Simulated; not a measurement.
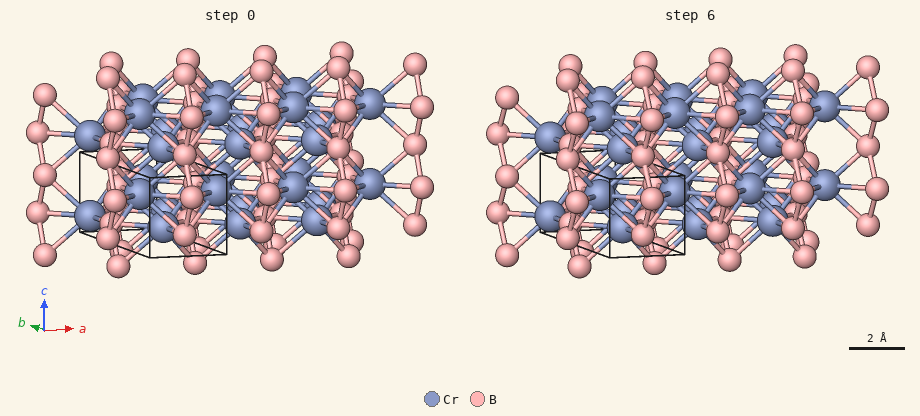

The structure of a crystal of CrB (set up in Cmcm) (coarse preliminary run) before (left) and after (right) a relaxation, at one scale.

A ball-and-stick model of the conventional cell (2 times the calculation's cell), repeated 3 × 1 × 2 with one cell outlined, seen slightly off an axis. Lengths and directions refer to the drawn axes.

Theory: DFT PBEsol, scalar-relativistic, plane waves, PAW.

The input:
```yaml
crystal:
  lattice:
    - [1.48, -3.905, 0.0]
    - [1.48, 3.905, 0.0]
    - [0.0, 0.0, 2.94]
  atoms:
    - { symbol: Cr, position: [0.854, 0.146, 0.75] }
    - { symbol: Cr, position: [0.146, 0.854, 0.25] }
    - { symbol: B, position: [0.55, 0.45, 0.75] }
    - { symbol: B, position: [0.45, 0.55, 0.25] }
basis:
  ecutwfc: 420
kpoints:
  mp_grid: { grid: [8, 8, 6] }
hamiltonian:
  xc: pbesol
scf:
  occupations: { method: gaussian, width: 0.1 }
output:
  forces: true
  stress: true
  eigenvalues: true
relax:
  adjacent_minimum: "off"
  f_tol: 0.05
  max_steps: 80
  cell: { stress_tol: 0.5 }
```

Command:
```bash
dft run input.yaml --threads 1 --pin off --max-ram 2560MiB --backend cpu --events-out ev --progress --plain --runs-dir out
```

Summarise the run.

Answer. The energy falls by 0.320 eV per cell of the calculation in 5 accepted moves (6 points after the start). The largest force component goes from 2.2 to 0.0026 eV/Å. The pressure goes from −7.98 to −0.10 GPa. The SCF was repeated once at an unchanged geometry on a basis and grid sized afresh for the cell, which shifted the energy by 1.4 meV per cell of the calculation at most. The largest moves relative to the cell, 0.12 Å, are those of B3 and B4. B3 goes along −b. Cr stays in place. The drawn cell changes as follows: a 2.960 → 2.893 Å (−2.2 %), b 7.810 → 7.774 Å (−0.5 %), c 2.940 → 2.894 Å (−1.6 %); the volume changes by −4.2 %. Near-neighbour distances that change, for instance: Cr1–B3 2.374 → 2.249 Å, B3–B4 1.665 → 1.767 Å, Cr1–B4 2.217 → 2.139 Å, Cr1–B3 (another image) 2.129 → 2.185 Å. The space group stays Cmcm (No. 63).

Limits of the set-up: an element that often carries a moment was run without spin polarisation.

Run time: a run of the PBEsol cell relaxation behind this (4 atoms in its input) took 31 s (wall time) on one thread of Arm Neoverse V1, with a peak memory of 0.35 GiB. The host was shared with other jobs. The program was a development build.
